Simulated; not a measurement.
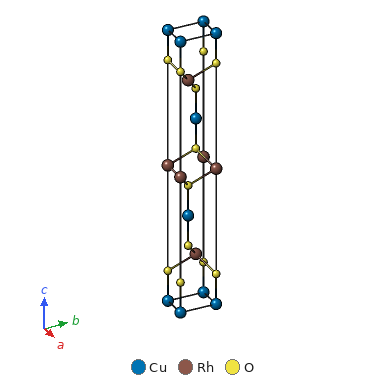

System: CuRhO₂, space group R-3m (No. 166). The picture shows the conventional cell.

Starting cell:
```
CELL_PARAMETERS angstrom
1.53750 0.88770 5.72170
-1.53750 0.88770 5.72170
0.00000 -1.77540 5.72170
ATOMIC_POSITIONS crystal
Cu 0.00000 0.00000 0.00000
Rh 0.50000 0.50000 0.50000
O 0.11100 0.11100 0.11100
O 0.88900 0.88900 0.88900
```

How it was computed, with an electronic-structure code: periodic Kohn-Sham DFT of a crystal at fixed atoms, scaled to the stated factor times the given cell; pressure positive in compression, energy less spherical unpolarised free atoms. Level: PBEsol.

```csv
setting,value
method,all-electron LAPW
relativity,scalar
k mesh,14×14×14
occupations,Fermi–Dirac
smearing width,0.05 eV
basis error target,1 (meV/atom)
nucleus,Gaussian
```

V(given) is 11.71 Å³/atom.

Describe the result: the energy less free atoms and pressure against V/V(given). The V/V(given) takes the values 0.94, 0.98, 1.01, 1.04.

The energy less free atoms is −6.3343 eV/atom at V/V(given) 0.94 and −6.3414 eV/atom at 1.04; the lowest computed point is at V/V(given) 0.98 (−6.3556 eV/atom). The pressure falls from 12.4 GPa at V/V(given) 0.94 to −8.4 GPa at 1.04, and changes sign near 0.99.

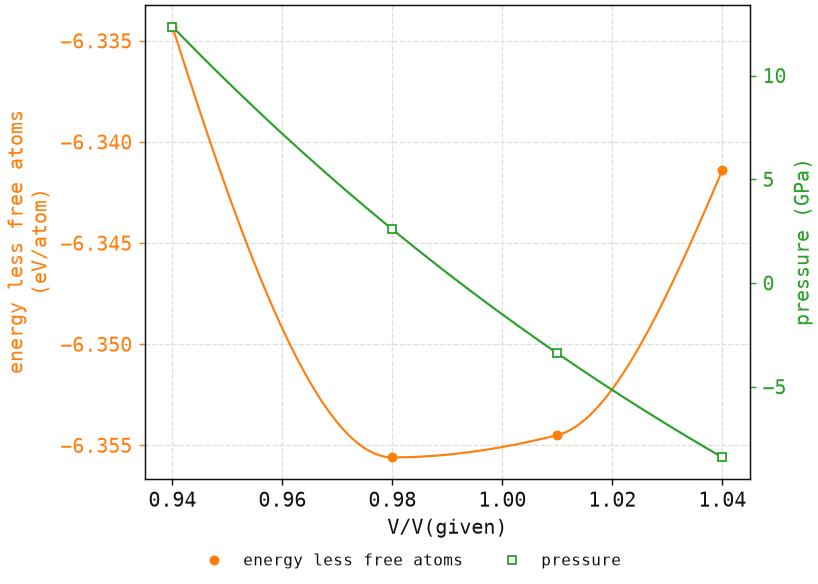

Limits of the calculation: the atomic fractions, and in a volume scan the shape, are frozen while scaling, which makes layered, chain and framework solids too stiff.

Timing: 4 timed runs behind this (inputs of 4 atoms) took 4.2 to 5.4 min of wall time each, on one thread of Arm Neoverse V2. Launch command: `dft run input.yaml --threads 1 --pin off --max-ram 4096MiB --backend cpu --events-out ev --progress --plain --runs-dir out`. The hosts were shared, and the program was a development build.
